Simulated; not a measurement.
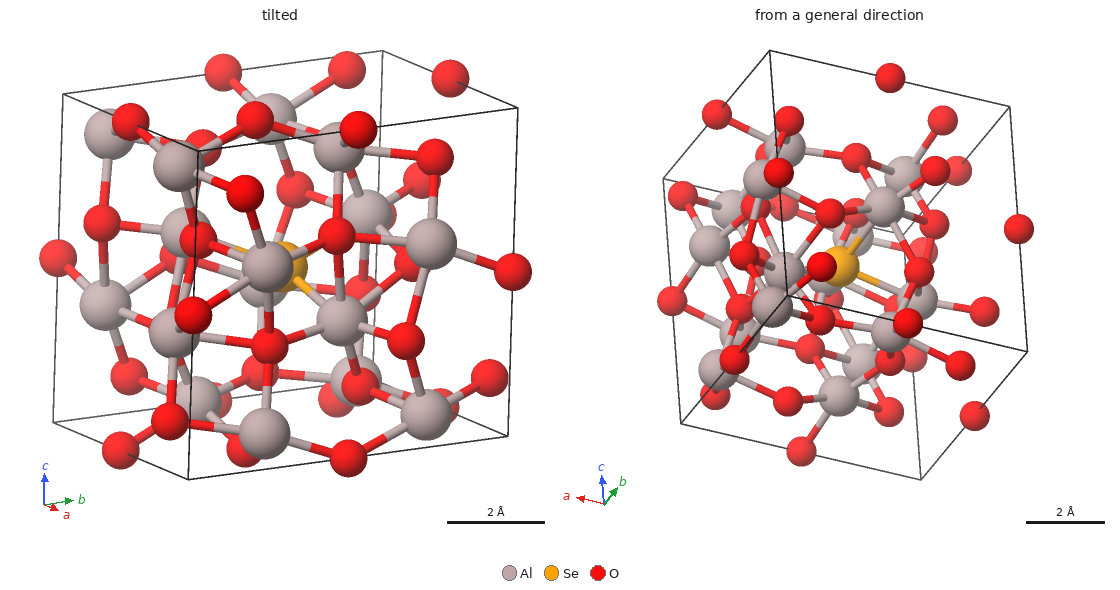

Structure drawing (ball-and-stick), viewed slightly off an axis and from a general direction. The supercell is drawn as a box. The host is Al$_{2}$O$_{3}$, in a cell of 40 sites, and the cell is neutral.

**Spot the defect.**

Selenium on an oxygen site (a substitutional impurity). It is bonded to four Al at about 2.1 to 2.2 Å. Not all metal-metal contacts are counted.

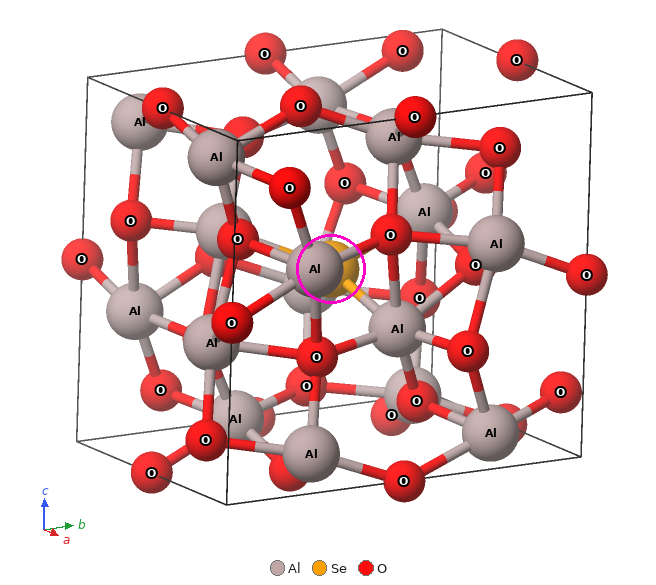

The same cell with a ring at the defect's site.

The atoms were relaxed in the host's cell with DFT PBEsol, scalar-relativistic, plane waves, PAW.

Cost: the PBEsol relaxation behind this (40 atoms in its input) needed 28 s of wall time on 8 threads of Arm Neoverse V1, with a peak memory of 1 GiB. The machine was shared, and the program was a development build.
